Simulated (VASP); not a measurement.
**PbO: 7 runs along one coordinate**

System: PbO (P4/nmm, 4 atoms in the cell).
Method: Kohn-Sham DFT of a periodic cell, PBEsol, VASP PAW PBE potentials, recommended, no spin polarisation (VASP 6.6.1).

The 7 runs differ only in the geometry, by an even scaling of the cell at fixed fractional positions. The structure derives from an entry of the Crystallography Open Database.

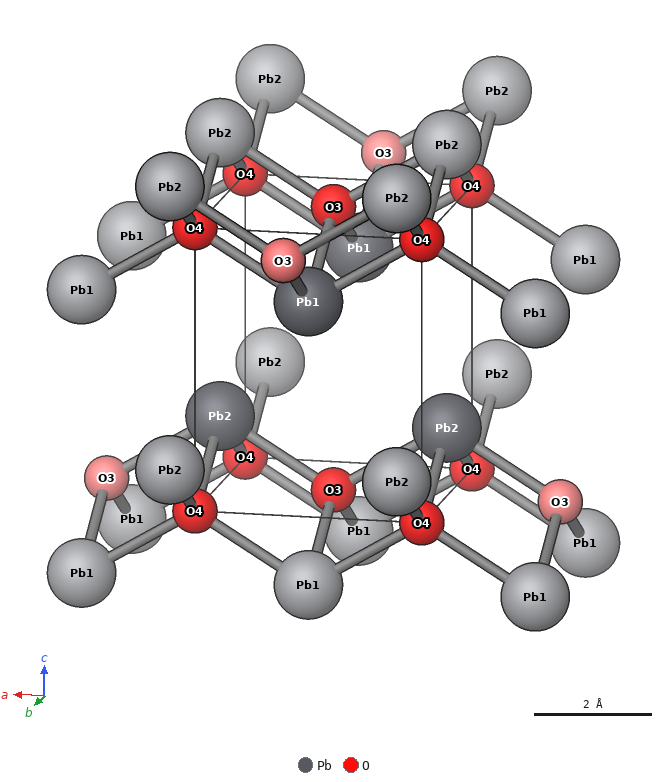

Figure 1. The structure of run 4 (ball-and-stick view of the cell of the calculation, seen at an oblique angle; neighbours outside the cell are drawn fainter; atoms are numbered from 1 in the order of the input).

### INCAR of run 4
```
PREC = Accurate
ENCUT = 520
EDIFF = 1E-7
ISMEAR = -1
SIGMA = 0.05
LREAL = False
LASPH = True
NELM = 80
ALGO = Normal
ISIF = 2
LWAVE = False
LCHARG = False
GGA = PS
NBANDS = 28
```

### KPOINTS of run 4
```
regular mesh
0
Gamma
  7 7 6
```

### POSCAR of run 4
```
PbO
1.0
    3.9900000000      0.0000000000      0.0000000000
    0.0000000000      3.9900000000      0.0000000000
    0.0000000000      0.0000000000      5.0100000000
Pb O
2 2
Direct
    0.5000000000      0.0000000000      0.7600000000
    0.0000000000      0.5000000000      0.2400000000
    0.5000000000      0.5000000000      0.0000000000
    0.0000000000      0.0000000000      0.0000000000
```

Command:
```bash
cat potpaw_PBE.64/Pb_d/POTCAR potpaw_PBE.64/O/POTCAR > POTCAR
mpirun -np 1 vasp_std > vasp.out
```

Run 5 differs from it as follows:
```diff
-    3.9900000000      0.0000000000      0.0000000000
-    0.0000000000      3.9900000000      0.0000000000
-    0.0000000000      0.0000000000      5.0100000000
+    4.0164246111      0.0000000000      0.0000000000
+    0.0000000000      4.0164246111      0.0000000000
+    0.0000000000      0.0000000000      5.0431797749
```

### Results, with one run withheld

| run | volume per atom (Å³) | free energy per atom, from the lowest run given (meV) | pressure (GPa) | gap on the mesh (eV) |
| --- | --- | --- | --- | --- |
| 1 | 18.744 | 15.29 | 4.92 | 1.26 |
| 2 | 19.142 | 5.34 | 2.78 | 1.30 |
| 3 | 19.541 | 0.42 | 0.87 | 1.34 |
| 4 | 19.940 | 0.00 | −0.84 | 1.37 |
| 5 | 20.339 | ? | ? | ? |
| 6 | 20.738 | 10.81 | −3.72 | 1.42 |
| 7 | 21.136 | 21.25 | −4.95 | 1.44 |

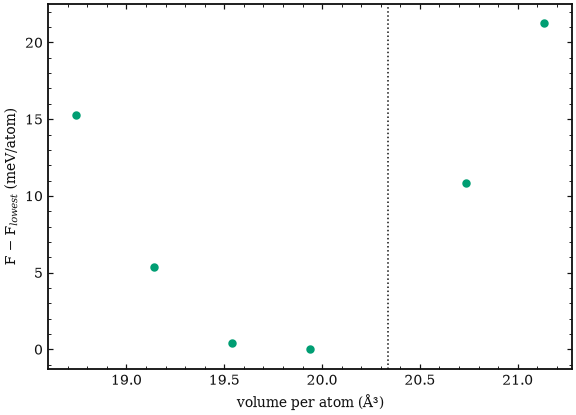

Figure 2. Free energy per atom of the runs given; the dotted line marks run 5.

Fit the runs given and predict run 5.

A cubic polynomial in V^(−2/3) (the Birch–Murnaghan form), fitted to the 6 runs given, misses them by at most 0.01 meV per atom. With x = V^(−2/3) − 0.13643 Å⁻², it reads F = −0.29107 − 374.8 x + 6.221e+05 x² + 1.1023e+06 x³ (meV per atom). At run 5 it gives 3.60 meV per atom, and the run itself gives 3.61. The slope of the fit gives a pressure −dF/dV of −2.20 GPa there, and the run prints −2.36 GPa. The two needn't agree exactly: the fit is approximate, and the printed stress carries an error of its own. The fit has its minimum at 19.779 Å³ per atom, where V d²F/dV² gives 83.9 GPa. Cell shape and fractional positions are held, so this is the stiffness under even scaling; the relaxed bulk modulus wasn't computed and can be far lower in a crystal of layers, chains or molecules like this one. The gap on the mesh goes, without turning, from 1.26 eV in run 1 to 1.44 eV in run 7; run 5 has 1.40 eV. These are gaps of this functional on this mesh, which can miss the band edges; they aren't the measured gap.

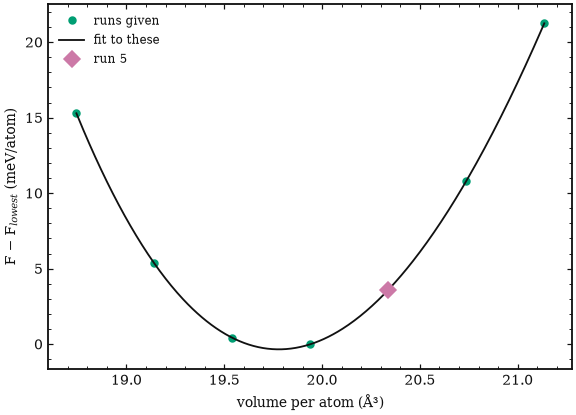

Figure 3. The fit and the withheld run.

### OSZICAR and lines of OUTCAR (run 5)
```
N       E                     dE             d eps       ncg     rms          rms(c)
DAV:   1     0.463137227291E+03    0.46314E+03   -0.19769E+04  2240   0.170E+03
DAV:   2     0.352716023117E+02   -0.42787E+03   -0.41000E+03  2316   0.447E+02
DAV:   3    -0.242823661437E+02   -0.59554E+02   -0.58054E+02  2856   0.181E+02
DAV:   4    -0.269423337627E+02   -0.26600E+01   -0.26487E+01  2600   0.398E+01
DAV:   5    -0.270236695726E+02   -0.81336E-01   -0.81326E-01  2576   0.757E+00    0.114E+01
DAV:   6    -0.231289102567E+02    0.38948E+01   -0.22867E+01  3320   0.372E+01    0.555E+00
DAV:   7    -0.229048135221E+02    0.22410E+00   -0.28225E+00  2800   0.119E+01    0.244E+00
DAV:   8    -0.228653270663E+02    0.39486E-01   -0.57289E-01  2368   0.475E+00    0.900E-01
DAV:   9    -0.228537914798E+02    0.11536E-01   -0.55064E-02  3396   0.182E+00    0.287E-01
DAV:  10    -0.228544710905E+02   -0.67961E-03   -0.11618E-02  2576   0.737E-01    0.632E-02
DAV:  11    -0.228544013032E+02    0.69787E-04   -0.12366E-03  3624   0.277E-01    0.572E-02
DAV:  12    -0.228543635045E+02    0.37799E-04   -0.24659E-04  3232   0.149E-01    0.106E-02
DAV:  13    -0.228543617420E+02    0.17625E-05   -0.25730E-05  2916   0.438E-02    0.477E-03
DAV:  14    -0.228543615141E+02    0.22788E-06   -0.36984E-06  3060   0.137E-02    0.213E-03
DAV:  15    -0.228543611896E+02    0.32450E-06   -0.30062E-07  2160   0.481E-03    0.275E-04
DAV:  16    -0.228543611858E+02    0.37880E-08   -0.31840E-08  1208   0.168E-03
   1 F= -.22854361E+02 E0= -.22854361E+02  d E =-.555801E-07
[... from OUTCAR:]
  free energy    TOTEN  =       -22.85436119 eV
  energy without entropy =      -22.85436113  energy(sigma->0) =      -22.85436116
 E-fermi :   5.3623     XC(G=0):  -9.9712     alpha+bet :-10.9724
  free  energy   TOTEN  =       -22.8543611858 eV
  energy  without entropy=      -22.8543611302  energy(sigma->0) =      -22.85436116
```

Notes: Spin–orbit coupling is left out, which matters for Pb.

Wall times with 4 atoms in the input: PBEsol equation of state (6 runs), 40 to 44 s each; PBEsol single point, 46 s. They ran on one MPI rank of Intel Xeon 6975P-C (Granite Rapids). This isn't a like-for-like benchmark. The hosts were shared with other jobs, which can slow a run.
